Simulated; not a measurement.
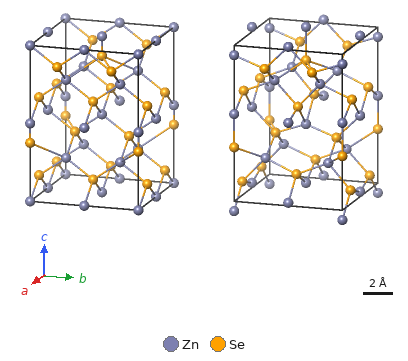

Two geometries of a defect cell of composition Zn$_{8}$Se$_{7}$ (cell charge +2) (started half-way along a vacancy jump, in the symmetry of that start), drawn at one scale. One is the start of a relaxation, the other its converged end. A ball-and-stick model of the conventional cell (2 times the calculation's cell), seen slightly off an axis. Lengths and directions refer to the drawn axes.

Method: DFT PBEsol, scalar-relativistic, plane waves, PAW. (plane-wave cutoff 420 eV; k-point mesh 4 × 4 × 4; occupations gaussian; smearing width 0.05 eV; no spin polarisation; atoms relaxed in a fixed cell; force threshold 0.02 eV/Å; at most 60 steps)

**Which one is relaxed?**

The right one is the relaxed one. The atom that moves furthest is a Zn atom (0.70 Å along −c). Largest moves by element: Zn 0.70 Å, Se 0.46 Å. The cell stays as it was. Among the contacts that change: Se–Zn 1.408 → 2.407 Å, Se–Zn 3.149 → 2.784 Å, Se–Zn 2.439 → 2.253 Å, Se–Zn 2.439 → 2.506 Å. Bond angles that change, for instance: Se–Zn–Se 109.5° → 147.3°, Se–Zn–Se 109.5° → 140.5°, Zn–Se–Zn 109.5° → 134.4°. Over 7 accepted moves (8 points after the start) the energy falls by 18.812 eV per cell of the calculation. The largest force component goes from 74 to 0.011 eV/Å. 1 step only repeated the SCF at the same geometry. Cost: 3.3 min on 4 threads of Intel(R) Xeon(R) Platinum 8488C (Sapphire Rapids) (shared host), peak memory 1.6 GiB.

Limits of the set-up: the periodic images lie only 8.0 Å apart, so the values are limited by the cell's size; the cell is charged, on a uniform background, and energies carry no finite-size correction.
